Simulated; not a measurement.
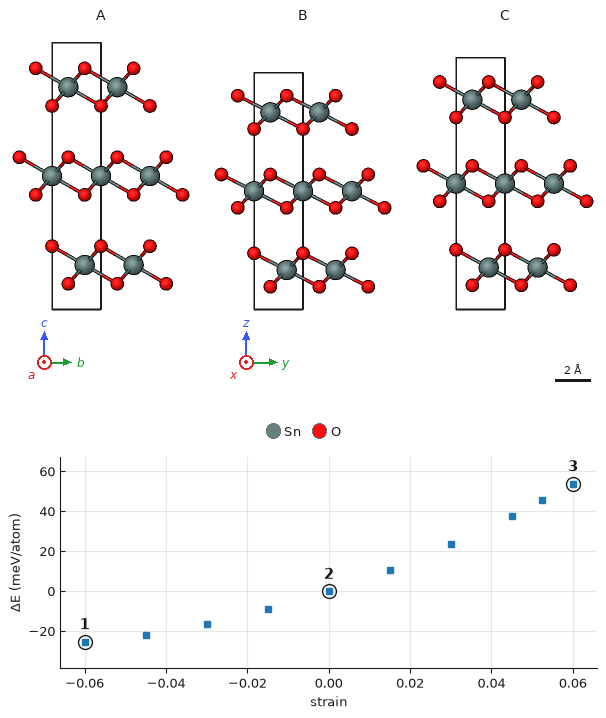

Crystalline SnO2 (R-3m): the cell is strained along z alone, with the atoms kept at their fractional coordinates. x, y and z are the Cartesian axes of the input. The frames are shuffled; the numbered points of the plot belong to them. Style: ball-and-stick. Shown: the conventional cell (3 times the calculation's cell), repeated 2 × 2 × 1 with one cell outlined, along the a axis. Lengths and directions refer to the drawn axes.

Computed with an electronic-structure code, DFT LDA, scalar-relativistic, plane waves, PAW. Settings: plane-wave cutoff 420 eV; k-point mesh 12 × 12 × 12; occupations gaussian; smearing width 0.05 eV; no spin polarisation. Energies (free energies at the smearing named) are counted from the cell as listed in its source, which wasn't relaxed.

> Which frame belongs to which numbered point?

Point 1 is frame B (the strain −0.06, −25.2 meV/atom); 2 is frame C (the strain 0.00, 0.0 meV/atom); 3 is frame A (the strain 0.06, 53.9 meV/atom). The lowest computed point lies at the strain −0.06 (−25.2 meV/atom). The energy is still falling at the end of the range, so the minimum along this coordinate lies there or beyond. The end points stand at −25.2 meV/atom (−0.06) and 53.9 meV/atom (0.06). The unrelaxed reference is under a pressure of −9.1 GPa, which tilts the curve. The distortion keeps the space group R-3m. At the strain −0.06 the cell of the drawing goes c 14.402 → 13.538 Å.

Limits of the set-up: without a dispersion correction the spacing of layers or molecules that only dispersion holds together is unreliable.

Cost: 10 of the runs behind this (LDA single point; inputs of 3 atoms) took 15 to 22 s of wall time each (median 17 s), on one thread of Intel Xeon at 2.5 GHz (Skylake/Cascade Lake). Launch command: `dft run input.yaml --threads 1 --pin off --max-ram 2560MiB --backend cpu --events-out ev --progress --plain --runs-dir out`. The hosts were shared with other jobs. The program was a development build.
